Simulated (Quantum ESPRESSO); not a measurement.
# ScS (Fm-3m) in Quantum ESPRESSO: notebook

Runs on ScS. Level: LDA. Tasks: single point, equation of state.

Program: Quantum ESPRESSO 7.5. These are calculated values, not measurements. Logs are shortened: lines on timing, memory, paths and dates and some standing lists are left out, and cuts for length are marked.

### Step 1. Starting point

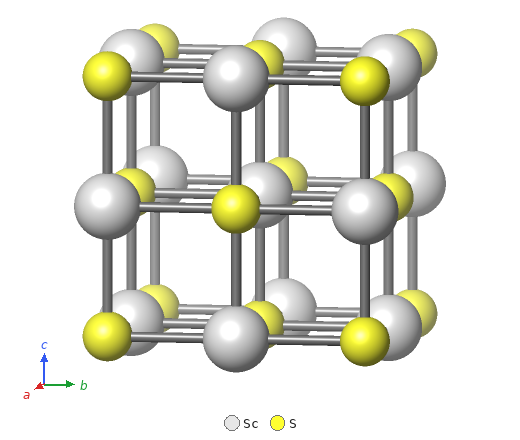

The structure, seen slightly off an axis (scandium white, sulfur yellow).

### Step 2. Single point, LDA, 16.20 Å³/atom

File pw.in:

```
&CONTROL
  calculation = 'scf'
  prefix = 'pwscf'
  outdir = './tmp'
  pseudo_dir = './pseudo'
  tprnfor = .true.
  tstress = .true.
  disk_io = 'nowf'
/
&SYSTEM
  ibrav = 0
  nat = 2
  ntyp = 2
  ecutwfc = 78
  nbnd = 15
  occupations = 'smearing'
  smearing = 'fd'
  degauss = 0.00367493
/
&ELECTRONS
  conv_thr = 4d-10
  electron_maxstep = 120
  mixing_beta = 0.5
/
ATOMIC_SPECIES
Sc    44.9559 Sc.upf
S     32.0600 S.upf
CELL_PARAMETERS angstrom
   0.0000000000    2.5302709188    2.5302709188
   2.5302709188    0.0000000000    2.5302709188
   2.5302709188    2.5302709188    0.0000000000
ATOMIC_POSITIONS crystal
Sc     0.5000000000    0.5000000000    0.5000000000
S      0.0000000000    0.0000000000    0.0000000000
K_POINTS automatic
9 9 9 0 0 0
```

Potentials or basis: PseudoDojo 0.4.1 SR LDA standard.

The run is started by

```
OMP_NUM_THREADS=1 pw.x -in pw.in > pw.out
```

pw.out:

```text
This program is part of the open-source Quantum ESPRESSO suite
     for quantum simulation of materials; please cite
[... 9 lines left out ...]
     --------------------
     sticks:   dense  smooth     PW     G-vecs:    dense   smooth      PW
     Sum         967     967    301                20179    20179    3383

     Using Slab Decomposition

     bravais-lattice index     =            0
     lattice parameter (alat)  =       6.7621  a.u.
     unit-cell volume          =     218.6390 (a.u.)^3
     number of atoms/cell      =            2
     number of atomic types    =            2
     number of electrons       =        17.00
     number of Kohn-Sham states=           15
     kinetic-energy cutoff     =      78.0000  Ry
     charge density cutoff     =     312.0000  Ry
     scf convergence threshold =      4.0E-10
     mixing beta               =       0.5000
     number of iterations used =            8  plain     mixing
     Exchange-correlation= SLA  PW   NOGX NOGC
                           (   1   4   0   0   0   0   0)

     celldm(1)=   6.762089  celldm(2)=   0.000000  celldm(3)=   0.000000
     celldm(4)=   0.000000  celldm(5)=   0.000000  celldm(6)=   0.000000

     crystal axes: (cart. coord. in units of alat)
               a(1) = (   0.000000   0.707107   0.707107 )
               a(2) = (   0.707107   0.000000   0.707107 )
               a(3) = (   0.707107   0.707107   0.000000 )

     reciprocal axes: (cart. coord. in units 2 pi/alat)
               b(1) = ( -0.707107  0.707107  0.707107 )
               b(2) = (  0.707107 -0.707107  0.707107 )
               b(3) = (  0.707107  0.707107 -0.707107 )

     PseudoPot. # 1 for Sc read from file:
     Sc.upf
     Pseudo is Norm-conserving + core correction, Zval = 11.0
     Generated using ONCVPSP code by D. R. Hamann
     Using radial grid of 1622 points,  6 beta functions with:
                l(1) =   0
                l(2) =   0
                l(3) =   1
                l(4) =   1
                l(5) =   2
                l(6) =   2

     PseudoPot. # 2 for S  read from file:
     S.upf
     Pseudo is Norm-conserving + core correction, Zval =  6.0
     Generated using ONCVPSP code by D. R. Hamann
     Using radial grid of 1132 points,  6 beta functions with:
                l(1) =   0
                l(2) =   0
                l(3) =   1
                l(4) =   1
                l(5) =   2
                l(6) =   2

     atomic species   valence    mass     pseudopotential
     Sc               11.00    44.95590     Sc( 1.00)
     S                 6.00    32.06000     S ( 1.00)

     48 Sym. Ops., with inversion, found

   Cartesian axes

     site n.     atom                  positions (alat units)
         1        Sc     tau(   1) = (   0.7071068   0.7071068   0.7071068  )
         2        S      tau(   2) = (   0.0000000   0.0000000   0.0000000  )

     number of k points=    35  Fermi-Dirac smearing, width (Ry)=  0.0037
                       cart. coord. in units 2pi/alat
        k(    1) = (   0.0000000   0.0000000   0.0000000), wk =   0.0027435
        k(    2) = (   0.0785674   0.0785674  -0.0785674), wk =   0.0219479
        k(    3) = (   0.1571348   0.1571348  -0.1571348), wk =   0.0219479
        k(    4) = (   0.2357023   0.2357023  -0.2357023), wk =   0.0219479
        k(    5) = (   0.3142697   0.3142697  -0.3142697), wk =   0.0219479
        k(    6) = (   0.1571348   0.0000000  -0.0000000), wk =   0.0164609
[... 27 lines left out ...]
        k(   34) = (  -0.0000000  -0.4714045   0.6285394), wk =   0.0658436
        k(   35) = (  -0.0785674  -0.3928371   0.7071068), wk =   0.0658436

     Dense  grid:    20179 G-vectors     FFT dimensions: (  40,  40,  40)

     Initial potential from superposition of free atoms

     starting charge      16.9977, renormalised to      17.0000
     Starting wfcs are   14 randomized atomic wfcs +    1 random wfcs

     Self-consistent Calculation

     iteration #  1     ecut=    78.00 Ry     beta= 0.50
     Davidson diagonalization with overlap
     ethr =  1.00E-02,  avg # of iterations =  4.3

     Threshold (ethr) on eigenvalues was too large:
     Diagonalizing with lowered threshold

     Davidson diagonalization with overlap
     ethr =  2.10E-04,  avg # of iterations =  3.3

     total energy              =    -119.13898989 Ry
     estimated scf accuracy    <       0.04048809 Ry

     iteration #  2     ecut=    78.00 Ry     beta= 0.50
     Davidson diagonalization with overlap
     ethr =  2.38E-04,  avg # of iterations =  2.3

     total energy              =    -119.14924926 Ry
     estimated scf accuracy    <       0.00703202 Ry

     iteration #  3     ecut=    78.00 Ry     beta= 0.50
     Davidson diagonalization with overlap
     ethr =  4.14E-05,  avg # of iterations =  2.5

     total energy              =    -119.15047630 Ry
     estimated scf accuracy    <       0.00053015 Ry

[... 90 lines left out ...]
    12.9813  13.2061  13.4854  13.9832  15.1090  17.7997  21.5121

          k = 0.3143 0.0000-0.0000 (  2557 PWs)   bands (ev):

   -36.5153 -15.5208 -15.4536 -15.4536  -2.0157   7.2855   9.2915   9.2915
    11.6422  13.5753  14.6388  14.6388  15.2038  19.8142  21.3901

          k = 0.3928 0.0786-0.0786 (  2545 PWs)   bands (ev):

   -36.5086 -15.5727 -15.4669 -15.4655  -1.7006   6.7188   8.6503   8.9226
    11.7851  14.0587  15.0704  15.2377  16.0330  19.6848  20.2720

          k = 0.4714 0.1571-0.1571 (  2528 PWs)   bands (ev):

   -36.5024 -15.6216 -15.4870 -15.4693  -1.3471   6.2808   7.8438   8.4558
    12.4993  14.9356  15.3724  15.6538  16.6658  18.7896  19.5412

          k =-0.1571-0.4714 0.4714 (  2546 PWs)   bands (ev):

   -36.4995 -15.6409 -15.5087 -15.4633  -1.1268   6.0113   7.4675   8.1210
    13.5067  15.0450  15.1343  16.3843  16.5885  18.2046  20.0600

          k =-0.0786-0.3928 0.3928 (  2538 PWs)   bands (ev):

   -36.5013 -15.6276 -15.5165 -15.4502  -1.1759   6.0528   7.5799   8.0115
    14.4807  14.5154  14.7618  15.5656  17.7847  17.8344  20.3549

          k =-0.0000-0.3143 0.3143 (  2545 PWs)   bands (ev):

   -36.5070 -15.5983 -15.4958 -15.4361  -1.4680   6.4525   8.0567   8.1436
    13.8745  14.2960  14.5548  15.2401  17.8397  17.8810  20.4838

          k = 0.4714 0.0000-0.0000 (  2534 PWs)   bands (ev):

   -36.5040 -15.5886 -15.4817 -15.4817  -1.6078   6.5539   8.9974   8.9974
    11.0027  13.9032  15.4497  15.4497  16.0437  18.2856  22.2010

          k = 0.5500 0.0786-0.0786 (  2538 PWs)   bands (ev):

   -36.4993 -15.6119 -15.5018 -15.4887  -1.4381   6.5088   8.3776   8.7700
    11.3363  14.3841  15.5272  15.5321  16.4939  17.4370  21.4675

          k =-0.0786-0.5500 0.5500 (  2549 PWs)   bands (ev):

   -36.4968 -15.6095 -15.5407 -15.4835  -1.2581   6.6469   7.4175   8.4198
    12.2516  15.2416  15.4054  15.4573  16.0603  18.2273  20.8633

          k =-0.0000-0.4714 0.4714 (  2556 PWs)   bands (ev):

   -36.4976 -15.5928 -15.5695 -15.4682  -1.1490   6.4973   7.1020   8.1366
    13.4249  14.8961  15.2346  15.4779  16.6312  18.7571  20.6499

          k = 0.6285 0.0000-0.0000 (  2526 PWs)   bands (ev):

   -36.4967 -15.6260 -15.5000 -15.5000  -1.4532   6.5591   8.8968   8.8968
    10.6387  14.1318  15.5819  15.5819  16.2704  16.7767  22.1931

          k =-0.0000-0.6285 0.6285 (  2534 PWs)   bands (ev):

   -36.4957 -15.6230 -15.5174 -15.4979  -1.3852   6.6481   8.2640   8.7383
    11.1769  14.5133  15.5020  15.5533  15.9946  17.2498  22.4709

          k = 0.3143 0.1571-0.0000 (  2552 PWs)   bands (ev):

   -36.5130 -15.5546 -15.4655 -15.4384  -1.8414   7.0586   8.6737   8.7657
    12.5112  14.0091  14.4809  14.8062  16.2002  19.1644  21.1183

          k = 0.3928 0.2357-0.0786 (  2541 PWs)   bands (ev):

   -36.5057 -15.6096 -15.4859 -15.4481  -1.4333   6.3543   8.0231   8.2893
    13.0722  14.5911  15.0841  15.4087  17.0123  18.8208  20.0648

          k =-0.2357-0.3928 0.5500 (  2539 PWs)   bands (ev):

   -36.5010 -15.6468 -15.4936 -15.4581  -1.1380   5.8924   7.6381   8.0324
    13.8477  14.7836  15.1923  16.2001  16.9131  18.2290  20.0893

          k = 0.4714 0.1571-0.0000 (  2543 PWs)   bands (ev):

   -36.5030 -15.5995 -15.4954 -15.4728  -1.4713   6.4836   8.3727   8.4511
    11.9973  14.4017  15.3943  15.4067  16.5844  18.5801  20.4809

          k =-0.1571-0.4714 0.6285 (  2539 PWs)   bands (ev):

   -36.4986 -15.6135 -15.5214 -15.4823  -1.2523   6.4428   7.6393   8.1661
    12.7449  15.0063  15.1526  15.5490  16.5094  18.8156  20.1974

          k =-0.0786-0.3928 0.5500 (  2544 PWs)   bands (ev):

   -36.4976 -15.6096 -15.5435 -15.4775  -1.1490   6.4253   7.2880   8.0015
    13.7100  14.3774  15.3598  15.7863  16.2603  19.1630  20.5516

          k =-0.0000-0.3143 0.4714 (  2540 PWs)   bands (ev):

   -36.5004 -15.6096 -15.5301 -15.4620  -1.2207   6.2901   7.5958   8.0020
    13.6910  14.7435  15.0484  15.2599  17.1084  18.9690  20.4472

          k =-0.0786-0.5500 0.7071 (  2538 PWs)   bands (ev):

   -36.4965 -15.6148 -15.5149 -15.5029  -1.3482   6.6379   8.1993   8.2924
    11.7191  14.6302  15.3361  15.5795  16.1642  17.7336  21.7608

          k =-0.0000-0.4714 0.6285 (  2545 PWs)   bands (ev):

   -36.4958 -15.5952 -15.5510 -15.4977  -1.2353   6.8778   7.3239   8.0991
    12.6259  14.9503  15.2193  15.5529  15.7891  18.9141  21.2789

          k =-0.0786-0.3928 0.7071 (  2536 PWs)   bands (ev):

   -36.4961 -15.5864 -15.5525 -15.5039  -1.1924   6.8438   7.3859   7.7233
    13.5027  14.3097  15.1941  15.5695  15.8919  20.2017  20.6604

     the Fermi energy is    13.0131 ev

!    total energy              =    -119.15050130 Ry
     estimated scf accuracy    <          2.2E-10 Ry
     smearing contrib. (-TS)   =      -0.00054951 Ry
     internal energy E=F+TS    =    -119.14995179 Ry

     The total energy is F=E-TS. E is the sum of the following terms:
     one-electron contribution =     -27.01767058 Ry
     hartree contribution      =      20.87479090 Ry
     xc contribution           =     -22.69392309 Ry
     ewald contribution        =     -90.31314902 Ry

     convergence has been achieved in   7 iterations

     Forces acting on atoms (cartesian axes, Ry/au):

     atom    1 type  1   force =     0.00000000    0.00000000   -0.00000000
     atom    2 type  2   force =     0.00000000   -0.00000000    0.00000000

     Total force =     0.000000     Total SCF correction =     0.000000

     Computing stress (Cartesian axis) and pressure

          total   stress  (Ry/bohr**3)                   (kbar)     P=       26.57
   0.00018059  -0.00000000  -0.00000000           26.57       -0.00       -0.00
  -0.00000000   0.00018059   0.00000000           -0.00       26.57        0.00
   0.00000000   0.00000000   0.00018059            0.00        0.00       26.57

=------------------------------------------------------------------------------=
   JOB DONE.
=------------------------------------------------------------------------------=
```

Wall time 18 s (1 thread of Arm Neoverse V1, shared host); peak memory 0.06 GiB.

What came out:

```
Free energy            : -1621.1252 eV
Pressure               : 2.7 GPa
Band gap on the k mesh : none (metal or under the smearing width)
```

Caveat: an odd number of electrons without spin polarisation forces a metal; a magnetic or distorted state may lie lower.

### Step 3. Single point, LDA, 16.54 Å³/atom

pw.in, as its differences from that of step 2:

```diff
@@ -28,5 +28,5 @@
 CELL_PARAMETERS angstrom
-   0.0000000000    2.5302709188    2.5302709188
-   2.5302709188    0.0000000000    2.5302709188
-   2.5302709188    2.5302709188    0.0000000000
+   0.0000000000    2.5480903152    2.5480903152
+   2.5480903152    0.0000000000    2.5480903152
+   2.5480903152    2.5480903152    0.0000000000
 ATOMIC_POSITIONS crystal
```

Potentials or basis: PseudoDojo 0.4.1 SR LDA standard.

The run is started by

```
OMP_NUM_THREADS=1 pw.x -in pw.in > pw.out
```

Run time: 18 s. Hardware: 1 thread of Arm Neoverse V1, shared host; peak memory 0.06 GiB.

Results (log left out):

```yaml
Free_energy: -1621.1310 eV
Pressure: 0.0 GPa
Band_gap_on_the_k_mesh: none (metal or under the smearing width)
```

Caveat: an odd number of electrons without spin polarisation forces a metal; a magnetic or distorted state may lie lower.

### Step 4. Single point, LDA, 16.89 Å³/atom

pw.in, as its differences from that of step 3:

```diff
@@ -28,5 +28,5 @@
 CELL_PARAMETERS angstrom
-   0.0000000000    2.5480903152    2.5480903152
-   2.5480903152    0.0000000000    2.5480903152
-   2.5480903152    2.5480903152    0.0000000000
+   0.0000000000    2.5656639072    2.5656639072
+   2.5656639072    0.0000000000    2.5656639072
+   2.5656639072    2.5656639072    0.0000000000
 ATOMIC_POSITIONS crystal
```

The run is started by

```
OMP_NUM_THREADS=1 pw.x -in pw.in > pw.out
```

Run time: 20 s. Hardware: 1 thread of Arm Neoverse V1, shared host; peak memory 0.06 GiB.

It converged, with:

```yaml
Free_energy: -1621.1261 eV
Pressure: -2.3 GPa
Band_gap_on_the_k_mesh: none (metal or under the smearing width)
```

Caveat: an odd number of electrons without spin polarisation forces a metal; a magnetic or distorted state may lie lower.

### Step 5. Single point, LDA, 17.23 Å³/atom

pw.in, as its differences from that of step 4:

```diff
@@ -28,5 +28,5 @@
 CELL_PARAMETERS angstrom
-   0.0000000000    2.5656639072    2.5656639072
-   2.5656639072    0.0000000000    2.5656639072
-   2.5656639072    2.5656639072    0.0000000000
+   0.0000000000    2.5830000000    2.5830000000
+   2.5830000000    0.0000000000    2.5830000000
+   2.5830000000    2.5830000000    0.0000000000
 ATOMIC_POSITIONS crystal
```

The run is started by

```
OMP_NUM_THREADS=1 pw.x -in pw.in > pw.out
```

Wall time 22 s (1 thread of Arm Neoverse V1, shared host); peak memory 0.06 GiB.

The run converged. Its results:

| Quantity | Value |
| --- | --- |
| Free energy | -1621.1117 eV |
| Pressure | -4.4 GPa |
| Band gap on the k mesh | none (metal or under the smearing width) |

Caveat: an odd number of electrons without spin polarisation forces a metal; a magnetic or distorted state may lie lower.

### Step 6. Single point, LDA, 17.58 Å³/atom

pw.in, as its differences from that of step 5:

```diff
@@ -28,5 +28,5 @@
 CELL_PARAMETERS angstrom
-   0.0000000000    2.5830000000    2.5830000000
-   2.5830000000    0.0000000000    2.5830000000
-   2.5830000000    2.5830000000    0.0000000000
+   0.0000000000    2.6001064588    2.6001064588
+   2.6001064588    0.0000000000    2.6001064588
+   2.6001064588    2.6001064588    0.0000000000
 ATOMIC_POSITIONS crystal
```

Potentials or basis: PseudoDojo 0.4.1 SR LDA standard.

The run is started by

```
OMP_NUM_THREADS=1 pw.x -in pw.in > pw.out
```

Wall time 23 s (1 thread of Arm Neoverse V1, shared host); peak memory 0.07 GiB.

It converged, with:

- Free energy: -1621.0888 eV
- Pressure: -6.3 GPa
- Band gap on the k mesh: none (metal or under the smearing width)

Caveat: an odd number of electrons without spin polarisation forces a metal; a magnetic or distorted state may lie lower.

### Step 7. Single point, LDA, 17.92 Å³/atom

pw.in, as its differences from that of step 6:

```diff
@@ -28,5 +28,5 @@
 CELL_PARAMETERS angstrom
-   0.0000000000    2.6001064588    2.6001064588
-   2.6001064588    0.0000000000    2.6001064588
-   2.6001064588    2.6001064588    0.0000000000
+   0.0000000000    2.6169907401    2.6169907401
+   2.6169907401    0.0000000000    2.6169907401
+   2.6169907401    2.6169907401    0.0000000000
 ATOMIC_POSITIONS crystal
```

The run is started by

```
OMP_NUM_THREADS=1 pw.x -in pw.in > pw.out
```

Wall time 22 s (1 thread of Arm Neoverse V1, shared host); peak memory 0.07 GiB.

Results (log left out):

```
Free energy            : -1621.0581 eV
Pressure               : -8.0 GPa
Band gap on the k mesh : none (metal or under the smearing width)
```

Caveat: an odd number of electrons without spin polarisation forces a metal; a magnetic or distorted state may lie lower.

### Step 8. Single point, LDA, 18.27 Å³/atom

pw.in, as its differences from that of step 7:

```diff
@@ -28,5 +28,5 @@
 CELL_PARAMETERS angstrom
-   0.0000000000    2.6169907401    2.6169907401
-   2.6169907401    0.0000000000    2.6169907401
-   2.6169907401    2.6169907401    0.0000000000
+   0.0000000000    2.6336599203    2.6336599203
+   2.6336599203    0.0000000000    2.6336599203
+   2.6336599203    2.6336599203    0.0000000000
 ATOMIC_POSITIONS crystal
```

The run is started by

```
OMP_NUM_THREADS=1 pw.x -in pw.in > pw.out
```

Wall time 22 s (1 thread of Arm Neoverse V1, shared host); peak memory 0.07 GiB.

Results (log left out):

```yaml
Free_energy: -1621.0206 eV
Pressure: -9.5 GPa
Band_gap_on_the_k_mesh: none (metal or under the smearing width)
```

Caveat: an odd number of electrons without spin polarisation forces a metal; a magnetic or distorted state may lie lower.

### Step 9. Equation of state, LDA

Potentials or basis: PseudoDojo 0.4.1 SR LDA standard.

This step only gathers the single runs of the series.

Results:

* Equilibrium volume: 16.55 Å³/atom
* Bulk modulus: 119 GPa
* Pressure derivative of the bulk modulus: 4.3

Energy against volume, from the lowest point:
```
volume (Å³/atom)  energy (meV/atom)
          16.199               2.91
          16.544               0.00
          16.889               2.42
          17.233               9.62
          17.578              21.11
          17.923              36.43
          18.267              55.19
```

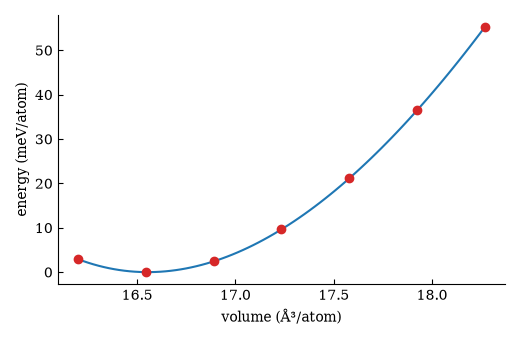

The points and the Birch-Murnaghan fit.
